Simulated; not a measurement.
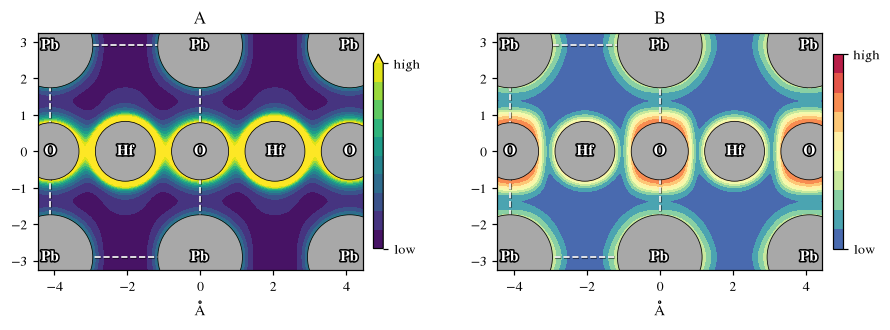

HfPbO3: 2 fields on the (011) plane of the conventional cell, with unlabelled colour scales. Grey discs cover the atomic cores.

Space group Pm-3m; a cell that goes back to a database of computed crystals (as listed there, or changed since), not necessarily the ambient phase.

Computed with an electronic-structure code, Kohn-Sham DFT of a periodic cell, PBEsol with D4, built-in PAW.

Q: Which field does each panel show? The fields are: electron localisation function and valence pseudo-density.

A: Panel A: valence pseudo-density. Panel B: electron localisation function. From the grid: Hf–O (2.05 Å): the density is about 0.83 e/Å³ at the midpoint; the ELF peaks at about 0.85 in the valence shell of O, 0.6 Å from its nucleus, and drops to about 0.20 between the two atoms; no shared electron pair shows on this line. Pb–O (2.90 Å): ρ at the midpoint is about 0.15 e/Å³; the ELF is about 0.10 at the midpoint; no shared electron pair shows on this line.

Run time: the PBEsol+D4 cell relaxation behind this (5 atoms in its input) took 16 s on 2 threads of Arm Neoverse V2, with a peak memory of 0.4 GiB. The host was shared, so the time is rough. The program was a development build.
